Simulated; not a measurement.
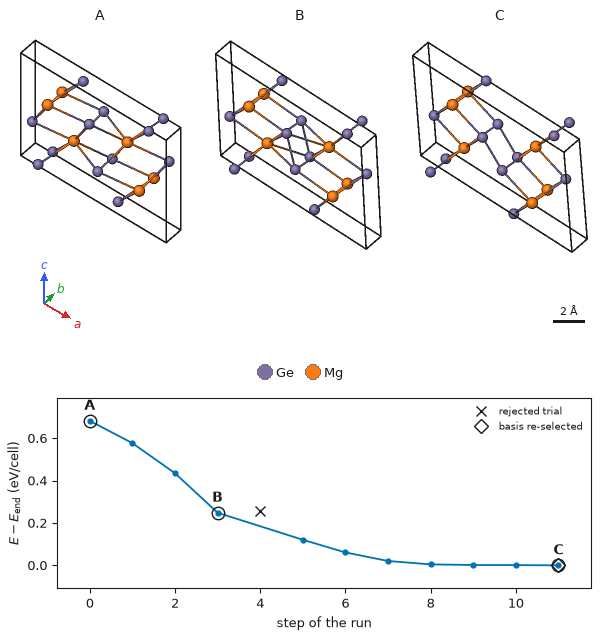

Frames of a relaxation of a crystal of MgGe$_{2}$ (set up in C2/m), marked on the history of the run. A ball-and-stick model of the conventional cell (2 times the calculation's cell), seen slightly off an axis. Lengths and directions refer to the drawn axes.

The run lets cell and atoms move.

These are results of Kohn-Sham DFT of a periodic cell, r2SCAN, built-in PAW, not measurements.

Input file:
```yaml
crystal:
  lattice:
    - [5.521485, -1.849846, 0.0]
    - [5.521485, 1.849846, 0.0]
    - [-3.217625, 0.0, 6.007774]
  atoms:
    - { symbol: Ge, position: [0.529234, 0.529234, 0.293621] }
    - { symbol: Ge, position: [0.470766, 0.470766, 0.706379] }
    - { symbol: Ge, position: [0.88039, 0.88039, 0.98544] }
    - { symbol: Ge, position: [0.11961, 0.11961, 0.01456] }
    - { symbol: Mg, position: [0.815286, 0.815286, 0.349253] }
    - { symbol: Mg, position: [0.184714, 0.184714, 0.650747] }
hamiltonian:
  xc: r2scan
  pseudopotentials: { kind: paw }
kpoints:
  mp_grid: { grid: [8, 8, 5] }
scf:
  occupations: { method: fermi_dirac, width: 0.05 }
output:
  forces: true
  stress: true
  eigenvalues: true
  write_density: true
  write_potential: true
  elf: true
  volumetric_format: npy
relax:
  f_tol: 0.01
  max_steps: 40
  cell: { stress_tol: 0.05 }
```

Launched with:
```bash
dft run input.yaml --threads 2 --pin off --max-ram 5632MiB --backend cpu --events-out ev --progress --plain --runs-dir out
```

Question: What happens along the run?

Answer: After 9 accepted moves (11 points after the start) the energy has fallen by 0.682 eV per cell of the calculation. Largest force component: 0.32 eV/Å at the start, 0.0056 eV/Å at the end. The pressure goes from −2.36 to 0.00 GPa. The line search rejected the trial step at point 4 of the run, counted from 0. The SCF was repeated once at an unchanged geometry on a basis and grid sized afresh for the cell, which shifted the energy by 1.1 meV per cell of the calculation at most. The largest moves relative to the cell, 0.71 Å, are those of Ge atoms. By element the largest moves are Ge 0.71 Å, Mg 0.66 Å. The volume changes by +0.3 %, with a 11.043 → 11.680 Å (+5.8 %), b 3.700 → 3.856 Å (+4.2 %), c 6.815 → 6.633 Å (−2.7 %), β 118.2° → 124.5°. Some distances before and after: Ge–Ge 3.169 → 2.492 Å, Ge–Mg 3.161 → 3.711 Å, Ge–Ge 2.697 → 2.495 Å, Ge–Mg 2.999 → 2.869 Å. New near contacts form, among them: Ge–Ge (3.17 → 2.49 Å). Bond angles that change, for instance: Ge–Mg–Ge 124.4° → 179.7°, Ge–Ge–Mg 126.9° → 167.7°, Ge–Mg–Ge 115.7° → 83.7°. The space group stays C2/m (No. 12). The run took 6.9 min on 2 threads of Arm Neoverse V2, with other jobs on the host, peak memory 1.2 GiB. Energy changes below include the shifts from bases selected anew. From step 0 to 3: Ge atoms move most (0.38 Å), volume −3.2 %, energy −0.434 eV per cell of the calculation. From step 3 to 11: Mg atoms move most (0.38 Å), volume +3.6 %, energy −0.248 eV per cell of the calculation.
